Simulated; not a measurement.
# Run report: AlCu, single-point calculation

System: AlCu (Pm-3m, 2 atoms in the cell).
Method: DFT PBEsol, scalar-relativistic, plane waves, PAW, no spin polarisation.

The structure derives from a Materials Project entry. It belongs to a series of runs on one base structure; here: strain -0.080 along x and y, -0.080 along z, atoms carried along.

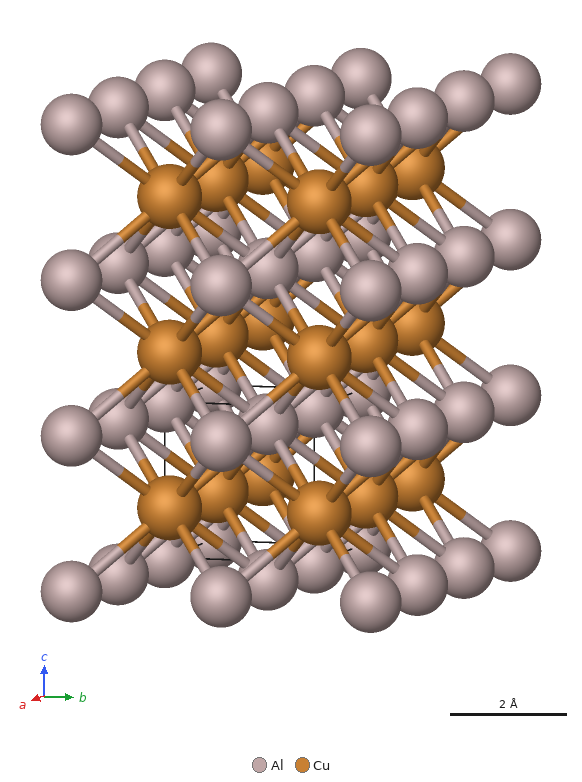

*The input geometry (ball-and-stick view of the cell of the calculation, repeated 3 × 2 × 3, seen slightly off an axis). An atom can appear more than once, as a periodic image.*

Near neighbours in the periodic cell (some may lie outside the picture): Al has 8 Cu at 2.36 Å; Cu has 8 Al at 2.36 Å.

## Key numbers

- outcome: converged
- space group (tolerance 0.01 Å): Pm-3m (221)
- electrons treated: 22
- free energy: −7112.8323 eV
- Fermi energy: 18.520 eV
- gap on the k-point mesh: none (metallic)
- pressure: 56.71 GPa
- largest force (length of the vector): under 0.001 eV/Å
- hardware: 2 threads of AMD EPYC (Zen 3), 189 GiB of memory available, shared host
- wall time: 8.8 s (CPU time 13 s)
- peak memory: 0.39 GiB

## Notes

The cell is under a pressure of 57 GPa at this level, so it is not at its volume of zero pressure.

## Input file
```yaml
crystal:
  lattice:
    - [2.7195234138, 0.0, 0.0]
    - [0.0, 2.7195234138, 0.0]
    - [0.0, 0.0, 2.7195234138]
  atoms:
    - { symbol: Al, position: [0.0, 0.0, 0.0] }
    - { symbol: Cu, position: [0.5, 0.5, 0.5] }
basis:
  ecutwfc: 420
kpoints:
  mp_grid: { grid: [20, 20, 20] }
hamiltonian:
  xc: pbesol
scf:
  occupations: { method: gaussian, width: 0.15 }
output:
  forces: true
  stress: true
  eigenvalues: true
  write_density: true
  write_potential: true
  elf: true
  volumetric_format: npy
```

Run as:
```bash
dft run input.yaml --threads 2 --pin off --max-ram 5120MiB --backend cpu --events-out ev --progress --plain --runs-dir out
```

## The program's output
```
Engine: dft, x86_64-unknown-linux-gnu
Pseudopotentials: kind: paw
Pseudopotential: Al, paw, valence charge 3, recommended cutoff 420 eV (normal), Al.paw
Pseudopotential: Cu, paw, valence charge 19, recommended cutoff 420 eV (normal), Cu.paw
Functional definition: PBEsol
  exchange = pbesol_x
  correlation = pbesol_c
Crystal: 2 atoms, lattice volume = 20.113 Å³
Basis set: ecut = 420 eV, 389 PW (Γ), exchange–correlation on 40×40×40 points (8 copies of the dense FFT grid, shifted against one another)
Bands: 15, of which v1, the nominal top of the filled ones, is band 11 counted from 1 (10 counted from 0)
Symmetry: 48 space group operations
Space group: Pm-3m (ITA 221), of the structure as read, at distance tolerance 2.7e-5 Å
k-points: 286 of 8000
Non-local potential: Al, projectors of the file, l = 0: 2, l = 1: 2, l = 2: 1
Non-local potential: Cu, projectors of the file, l = 0: 3, l = 1: 2, l = 2: 3, l = 3: 1
PAW form: soft (Blöchl's): semilocal exchange-correlation on the pseudo side does not see the compensation charge
PAW frozen core: Al, regenerated for the run's functional, and the local potential with it (the file was generated under x = pbe(κ = 0.804, μ = 0.2195149727645171), c = pbe(β = 0.06672455060314922))
PAW frozen core: Cu, regenerated for the run's functional, and the local potential with it (the file was generated under x = pbe(κ = 0.804, μ = 0.2195149727645171), c = pbe(β = 0.06672455060314922))
PAW one-centre angular grid: Al, 110 points (default); XC on 64 Gauss nodes
PAW one-centre angular grid: Cu, 590 points (default); XC on 64 Gauss nodes
Initial density: superposition of atomic densities (neutral atoms: chi_scale 0, normalization atom), corrected by the library's trained network
Initial wavefunctions: pseudopotential atomic-orbital guess
Functional: x = pbesol(κ = 0.804, μ = 0.12345679012345678), c = pbesol(β = 0.046)
SCF iter   1: F=—  HF=-7112.847006 eV  |F-HF|=—  |Δ(HF+E_count)|=         —  Δρ=2.60e-2  dr2=7.39e-2  ethr=1.77e-3  ⟨swp⟩=4.4  Hψ=19424  notcnv=0
preconditioner: auto → none  [metal: Δε(μ)=0.020 eV  Ē_g=12.025 eV  σ=0.150 eV  W_gap=0.07  n_scr=6 (ndim 8)  ℏωp=31.0 eV  f_vac=0.000  D(μ)=0.57/eV (n_scr^D=0)  sad-step TF]
SCF iter   2: F=—  HF=-7112.833691 eV  |F-HF|=—  |Δ(HF+E_count)|=   1.33e-2  Δρ=5.33e-3  dr2=3.72e-3  ethr=3.36e-4  ⟨swp⟩=2.7  Hψ=9174  notcnv=0  defer=20
SCF iter   3: F=—  HF=-7112.832466 eV  |F-HF|=—  |Δ(HF+E_count)|=   1.23e-3  Δρ=2.22e-3  dr2=5.90e-4  ethr=1.69e-5  ⟨swp⟩=1.0  Hψ=4281  notcnv=0  defer=21
SCF iter   4: F=—  HF=-7112.832268 eV  |F-HF|=—  |Δ(HF+E_count)|=   1.98e-4  Δρ=1.31e-4  dr2=1.23e-6  ethr=2.68e-6  ⟨swp⟩=2.1  Hψ=5763  notcnv=0  defer=21
SCF iter   5: F=—  HF=-7112.832322 eV  |F-HF|=—  |Δ(HF+E_count)|=   5.44e-5  Δρ=1.54e-5  dr2=1.64e-8  ethr=5.61e-9  ⟨swp⟩=2.0  Hψ=7437  notcnv=0  defer=21
SCF iter   6: F=-7112.832322 eV  HF=-7112.832322 eV  |F-HF|=2.85e-10  |Δ(HF+E_count)|=   5.97e-9  Δρ=2.01e-6  dr2=2.01e-10  ethr=7.45e-11  ⟨swp⟩=7.5  Hψ=23105  notcnv=0
SCF 1 converged in 6 iterations: F = -7112.832322 eV  dr2 = 2.01e-10
  greatest PAW one-centre occupation: 1.000 electrons in one spin orbital (limit 2), on the Cu atom at site 1 (counted from 0), in its partial waves of l = 0
```

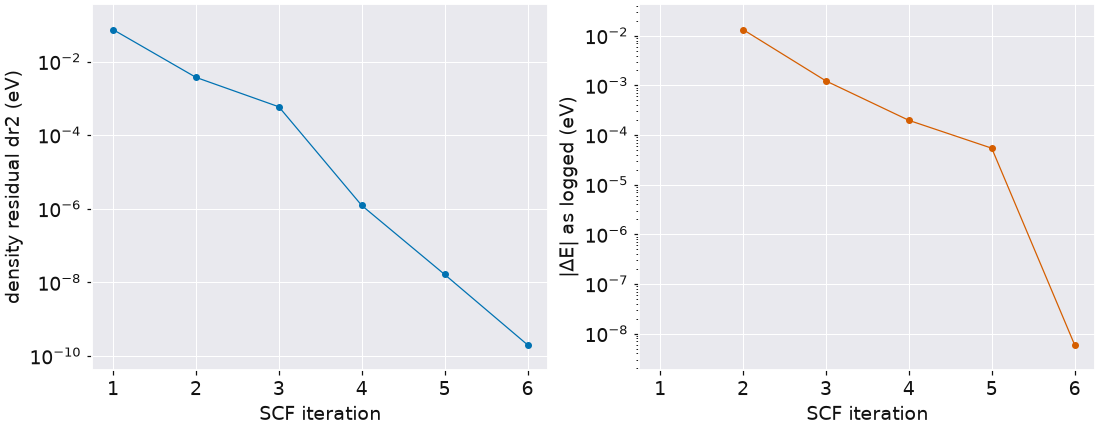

*Convergence of the self-consistent field: density residual dr2 and size of the energy change against the SCF iteration.*

The residual falls at every step.

```
SCF converged after 6 iterations
Free energy (F): -7112.832322 eV
Harris-Foulkes:  -7112.832322 eV  (|F-HF|=2.85e-10)
Internal energy: -7112.826179 eV  (E = F + TS)
E sigma→0 (E₀):  -7112.829250 eV
Entropy (-TS):   -0.006143 eV (-3.072 meV/atom)
Fermi energy:    18.519571 eV
--- Per-component energies (eV) ---
  E_band       = -341.681290
  E_kinetic    = 334.462145
  E_local      = -4748.154340  (includes V_loc(G=0)·N_el)
  E_nonlocal   = 397.630424
  E_hartree    = 2135.613575
  E_xc         = -134.627557
  E_vxc        = -152.637470  (∫ρ·V_xc dr)
  E_paw        = -2076.642528  (= ΣΔE_a)
  E_vpaw       = -444.210273  (= ΣTr[D̂ρ^β])
  E_aug_tail   = 0.000276  (compensation charges beyond the density's cutoff)
  E_ewald      = -3021.333515
  E_core_change = 0.225341  (= ΣΔE_core)
  E_smearing   = -0.006143  (= −TS)
  E_closure    = 0.000000  (closes the sum)
  Σ components = -7112.832322   (vs F -7112.832322, Δ=0.00e0)
--- Forces (eV/Å), atoms counted from 1 ---
  atom   1  Al    -0.00000000     0.00000000     0.00000000
  atom   2  Cu     0.00000000    -0.00000000    -0.00000000
  max |Σ_I F_I| component: 1.35e-28 eV/Å
--- Stress (GPa, compression-positive) ---
       56.714250      -0.000000       0.000000
       -0.000000      56.714250       0.000000
        0.000000       0.000000      56.714250
  P = ⅓ Tr σ = 56.7143 GPa (567.143 kbar)
--- Band table (eV; the first three rows and the last of 286) ---
  k-point 0: bands = ["-96.4733", "-53.9774", "-53.9774", "-53.9774", "4.3519", "11.7365", "11.7365", "13.4331", "13.4331", "13.4331", "23.0740", "23.0740", "23.0740", "25.1943", "25.1943"]
  k-point 1: bands = ["-96.4732", "-53.9781", "-53.9774", "-53.9774", "4.4038", "11.7414", "11.7470", "13.4147", "13.4147", "13.4352", "22.3264", "23.1366", "23.1366", "25.2019", "25.8943"]
  k-point 2: bands = ["-96.4731", "-53.9802", "-53.9772", "-53.9772", "4.5590", "11.7526", "11.7775", "13.3622", "13.3622", "13.4414", "21.0295", "23.3217", "23.3217", "25.2245", "27.0400"]
  k-point 285: bands = ["-96.4676", "-54.0012", "-54.0012", "-54.0012", "11.1268", "11.1268", "11.1268", "14.0535", "14.0535", "18.4329", "18.4329", "18.4329", "21.4101", "21.4101", "21.4101"]
```

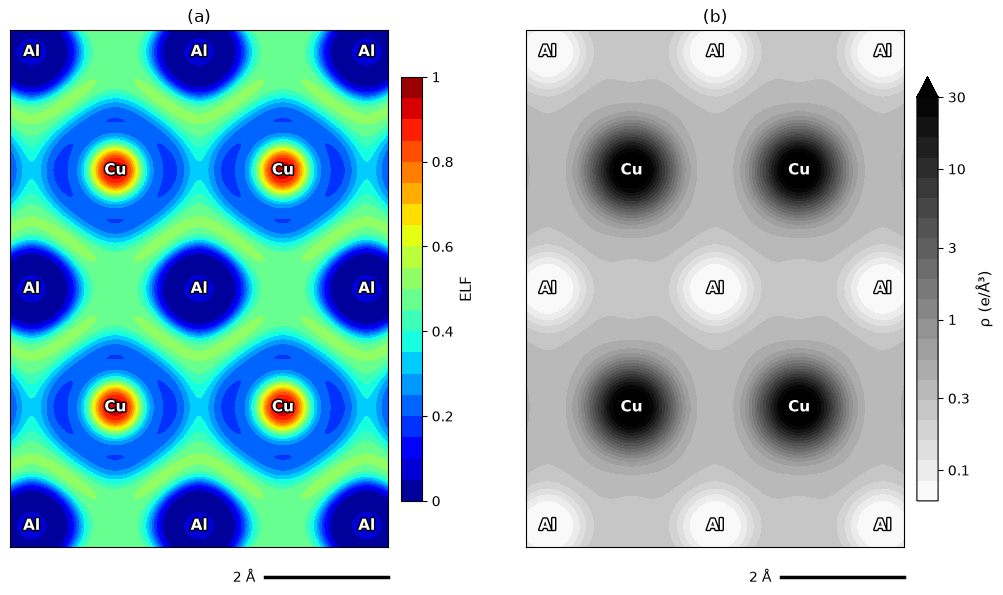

*(a) electron localisation function; (b) valence pseudo-density on the (011) plane of the conventional cell.*

Atoms in the plane: Al and Cu. Al–Cu (2.36 Å): ρ at the midpoint is about 0.38 e/Å³; the ELF is about 0.40 at the midpoint, which marks nearly free electrons, as in a simple metal. Away from the nuclei the density in this plane falls to 0.26 e/Å³ at its lowest. The strong features right at Cu lie inside the PAW spheres (semicore, d or f shells) and say nothing about bonding. The fields are those of the smooth PAW valence density.

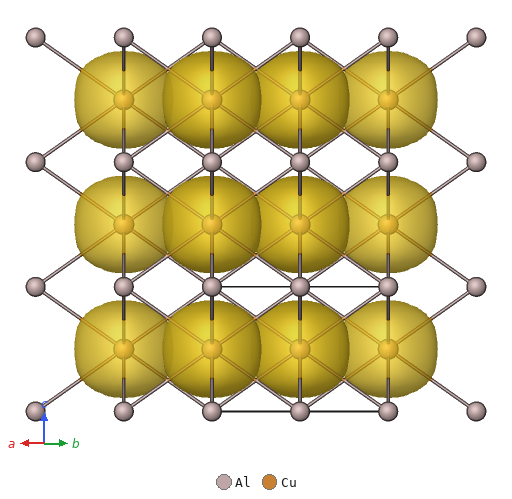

*Isosurface of the valence charge density (pseudo) at 0.4 e/Å³ (yellow), seen along [110]. Sticks mark near contacts. The outline is the cell set on symmetry axes.*

At this value the density breaks into separate islands; it holds about 80 % of the electrons treated as valence (semicore included). It is pinched off along the Al–Cu (2.36 Å) contacts. On the grid the lowest density along these lines, outside the cores, is 0.31 e/Å³ (Al–Cu, 2.36 Å).
